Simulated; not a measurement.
Cell and atoms:

```
Ca Si
1.0
     4.47336    0.00000    0.00000
     0.00000   10.65985    0.00000
     0.00000    0.00000    3.86164
Ca Si
4 4
Direct
  0.00000 0.36047 0.75000
  0.50000 0.13953 0.25000
  0.50000 0.86047 0.75000
  0.00000 0.63953 0.25000
  0.00000 0.06922 0.75000
  0.50000 0.43078 0.25000
  0.50000 0.56922 0.75000
  0.00000 0.93078 0.25000
```

What would you see if this were drawn?

Answer. Formula: CaSi. The symmetry is that of Cmcm (No. 63), on a base-centred orthorhombic lattice. Content of the cell: 4 Ca, 4 Si (Z = 4). Each Ca has seven Si at 3.05 to 3.16 Å. Si is linked to seven Ca and two Si (3.05 to 3.16 Å to Ca, 2.43 Å to Si). With all bonds counted the structure is a three-dimensional framework. Leaving out the bonds to Ca, what remains is Si chains along [001].

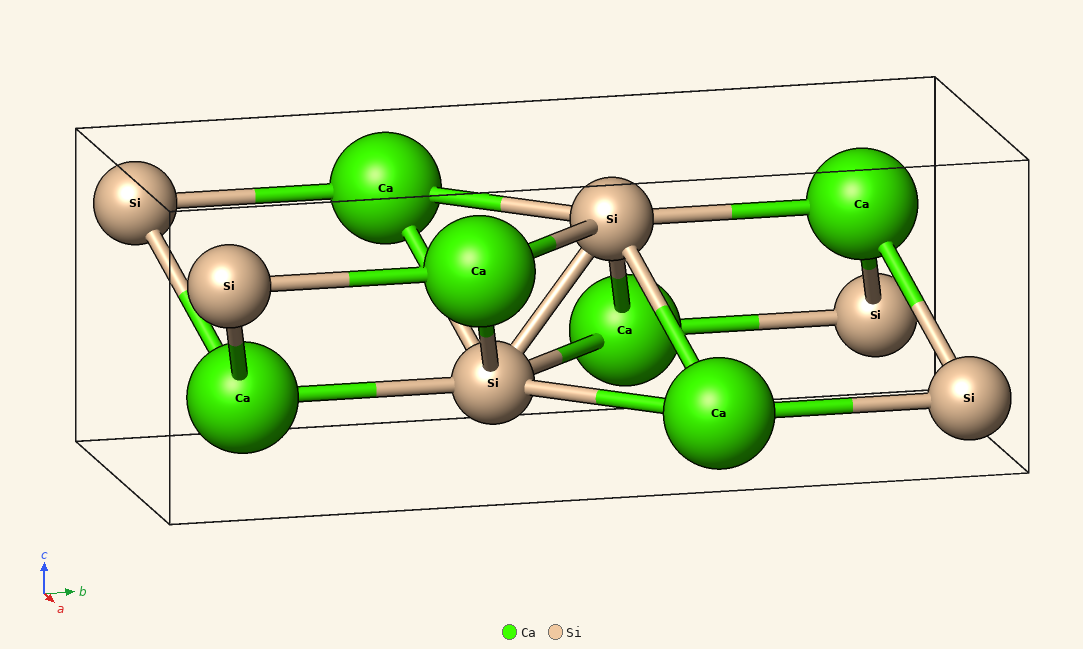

Drawn in the ball-and-stick manner and seen slightly off an axis. The box is the conventional unit cell; atoms on or close to its faces, edges and corners are drawn wherever they repeat. Colours: calcium green, silicon light orange.

The initial geometry was a structure as deposited in the Crystallography Open Database. The final geometry of a relaxation with the program, DFT PBEsol, scalar-relativistic, plane waves, PAW is shown.

A run of the PBEsol cell relaxation behind this (4 atoms in its input) needed 96 s on one thread of Arm Neoverse V2, with a peak memory of 0.59 GiB. Command: `dft run input.yaml --threads 1 --pin off --max-ram 2560MiB --backend cpu --events-out ev --progress --plain --runs-dir out`. The host was shared, so the time is rough. The program was a development build.
